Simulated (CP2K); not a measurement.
**Sb: 6 runs along one coordinate**

System: Sb (Fm-3m, 1 atom in the cell).
Method: Kohn-Sham DFT of a periodic cell, LDA, GTH-PADE with UZH-TZVP basis, no spin polarisation (CP2K 2026.2).

The 6 runs differ only in the geometry, by an even scaling of the cell at fixed fractional positions. The structure derives from a Materials Project entry.

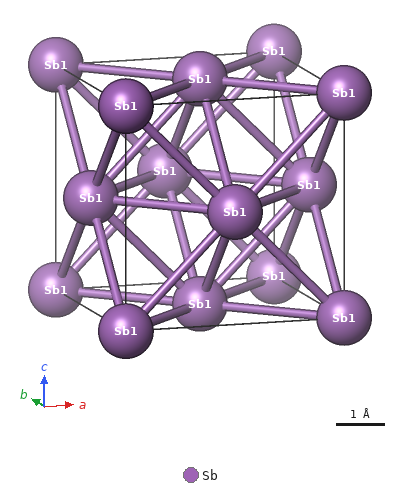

Figure 1. The structure of run 4 (ball-and-stick view of the cell 4 times as large as that of the calculation, set on its symmetry axes, seen slightly off an axis; atoms are numbered from 1 in the order of the input). An atom can appear more than once, as a periodic image.

**Input of run 4**
```
&GLOBAL
  PROJECT sb_eos
  RUN_TYPE ENERGY_FORCE
  PRINT_LEVEL LOW
&END GLOBAL
&FORCE_EVAL
  METHOD QS
  STRESS_TENSOR ANALYTICAL
  &DFT
    BASIS_SET_FILE_NAME BASIS_MOLOPT_UZH
    POTENTIAL_FILE_NAME GTH_POTENTIALS
    WFN_RESTART_FILE_NAME previous-RESTART.kp
    &MGRID
      CUTOFF 450
      REL_CUTOFF 60
      NGRIDS 5
    &END MGRID
    &QS
      METHOD GPW
      EPS_DEFAULT 1.0E-10
    &END QS
    &KPOINTS
      SCHEME MONKHORST-PACK 10 10 10
      GAMMA_CENTERED T
      SYMMETRY T
      SYMMETRY_BACKEND SPGLIB
    &END KPOINTS
    &SCF
      SCF_GUESS RESTART
      EPS_SCF 1.0E-6
      MAX_SCF 100
      ADDED_MOS 8
      CHOLESKY OFF
      EPS_EIGVAL 1.0E-7
      &DIAGONALIZATION ON
        ALGORITHM STANDARD
      &END DIAGONALIZATION
      &MIXING ON
        METHOD BROYDEN_MIXING
        ALPHA 0.4
        BETA 1.5
        NBUFFER 8
      &END MIXING
      &SMEAR ON
        METHOD FERMI_DIRAC
        ELECTRONIC_TEMPERATURE 580.23
      &END SMEAR
    &END SCF
    &XC
      &XC_FUNCTIONAL
        &LDA_X
        &END LDA_X
        &LDA_C_PW
        &END LDA_C_PW
      &END XC_FUNCTIONAL
    &END XC
    &PRINT
      &KPOINTS ON
      &END KPOINTS
      &MULLIKEN ON
      &END MULLIKEN
      &MO ON
        ENERGIES T
        OCCUPATION_NUMBERS T
        &EACH
          QS_SCF 0
        &END EACH
        ADD_LAST NUMERIC
      &END MO
    &END PRINT
  &END DFT
  &SUBSYS
    &CELL
      ABC 3.3756522149 3.3756522150 3.3756522150
      ALPHA_BETA_GAMMA 59.9999999997 59.9999999996 59.9999999997
      PERIODIC XYZ
    &END CELL
    &COORD
      SCALED
      Sb  0.0000000000 0.0000000000 0.0000000000
    &END COORD
    &KIND Sb
      BASIS_SET TZVP-MOLOPT-PBE-GTH-q5
      POTENTIAL GTH-PADE-q5
    &END KIND
    &PRINT
      &ATOMIC_COORDINATES ON
      &END ATOMIC_COORDINATES
      &CELL ON
      &END CELL
      &SYMMETRY ON
      &END SYMMETRY
    &END PRINT
  &END SUBSYS
  &PRINT
    &FORCES ON
    &END FORCES
    &STRESS_TENSOR ON
    &END STRESS_TENSOR
  &END PRINT
&END FORCE_EVAL
```

Command:
```bash
OMP_NUM_THREADS=1 cp2k.psmp -i sb_eos.inp -o sb_eos.out
```

Lattice vectors (Å) and fractional positions of run 4:
```
   3.375652    0.000000    0.000000
   1.687826    2.923401    0.000000
   1.687826    0.974467    2.756208
Sb  0.000000  0.000000  0.000000
```

Run 5 has the same physical settings and fractional positions; its lattice vectors (Å) are:
```
   3.397573    0.000000    0.000000
   1.698786    2.942384    0.000000
   1.698786    0.980795    2.774106
```

**Results, with one run withheld**

```csv
run,volume per atom (Å³),"free energy per atom, from the lowest run given (meV)",pressure (GPa)
1,25.066,10.60,3.10
2,25.599,2.87,1.57
3,26.133,0.00,0.18
4,27.199,7.30,−2.31
5,27.733,?,?
6,28.266,29.78,−4.38
```

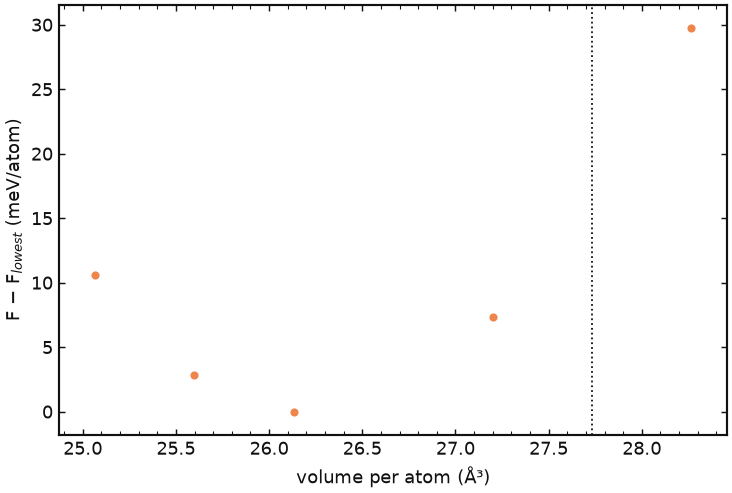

Figure 2. Free energy per atom of the runs given; the dotted line marks run 5.

Estimate the energy of run 5 from the others.

A cubic polynomial in V^(−2/3) (the Birch–Murnaghan form), fitted to the 5 runs given, misses them by under 0.01 meV per atom. With x = V^(−2/3) − 0.11276 Å⁻², it reads F = 0.29367 − 1118.3 x + 9.4052e+05 x² − 3.7574e+06 x³ (meV per atom). At run 5 it gives 16.81 meV per atom, and the run itself gives 16.82. The slope of the fit gives a pressure −dF/dV of −3.39 GPa there, and the run prints −3.40 GPa. The fit has its minimum at 26.202 Å³ per atom, where V d²F/dV² gives 65.2 GPa: the bulk modulus at this level, since symmetry fixes the shape and the positions.

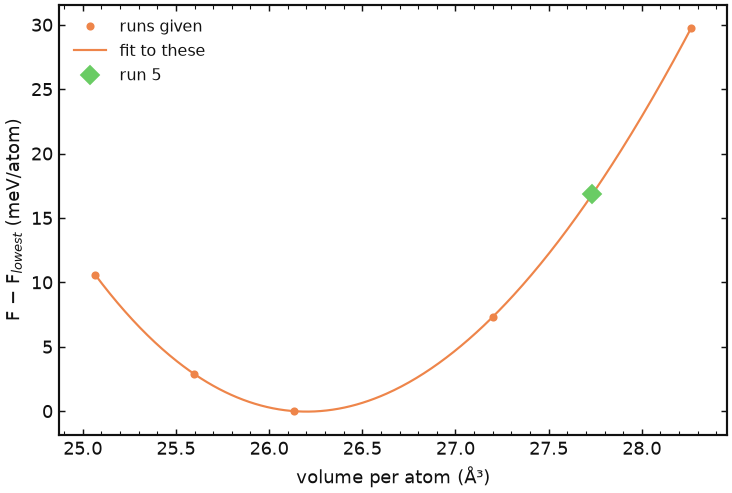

Figure 3. The fit and the withheld run.

**Some lines of the output (run 5)**
```
[...]
 CELL| Volume [angstrom^3]:                                            27.732643
 CELL_REF| Volume [angstrom^3]:                                        27.732643
                        Smear method:                                FERMI_DIRAC
  Step     Update method      Time    Convergence         Total energy    Change
  Fermi energy:                                                 0.21327006608207
  Total energy:                                                -5.59424259301792
  Total energy (extrapolated to T->0):                         -5.59413710461192
 MO| E(Fermi):            0.213270 a.u.          5.803374 eV
 MO| Band gap:            0.118529 a.u.          3.225350 eV
 MO| Band gap:            0.146628 a.u.          3.989947 eV
```

Time and hardware: 6 timed runs behind this (LDA single point) took 9.4 to 12 s of wall time each (median 9.8 s), on one thread of AMD EPYC 7R43 (Zen 3). The hosts were shared with other jobs, which can slow a run.
